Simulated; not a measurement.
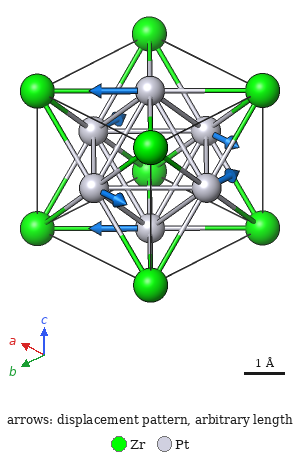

Phonons of a crystal of ZrPt₃ at 1.02 times its rest volume, space group Pm-3m (No. 221), at the zone centre. The optical levels lie at 113 (×3), 137 (×3), 171 (×3) cm⁻¹. One mode is drawn. The blue arrows give the relative displacements of the atoms. The picture is a ball-and-stick view of the cell of the calculation, seen from a free direction.

These are results of DFT LDA, scalar-relativistic, plane waves, PAW, not measurements. Settings: plane-wave cutoff 420 eV; k-point mesh 10 × 10 × 10; occupations fermi dirac; smearing width 0.15 eV; no spin polarisation.

The frequencies depend somewhat on the k-mesh and the smearing.

Which of these frequencies is the drawn mode's?

Answer. The level at 113 cm⁻¹. This is the T₂u mode (triply degenerate; one member of the set is drawn), the lowest optical level, silent by symmetry (neither infrared- nor Raman-active). The Zr atoms stay at rest; atoms of one kind move against one another, with no net shift of their sublattice.

Time and hardware: the LDA phonon run behind this took 3.3 min on one thread of Arm Neoverse V2, with a peak memory of 1.8 GiB. The command was `dft run input.yaml --threads 1 --pin off --max-ram 3072MiB --backend cpu --events-out ev --progress --plain --runs-dir out`. The host was shared with other jobs. The program was a development build.
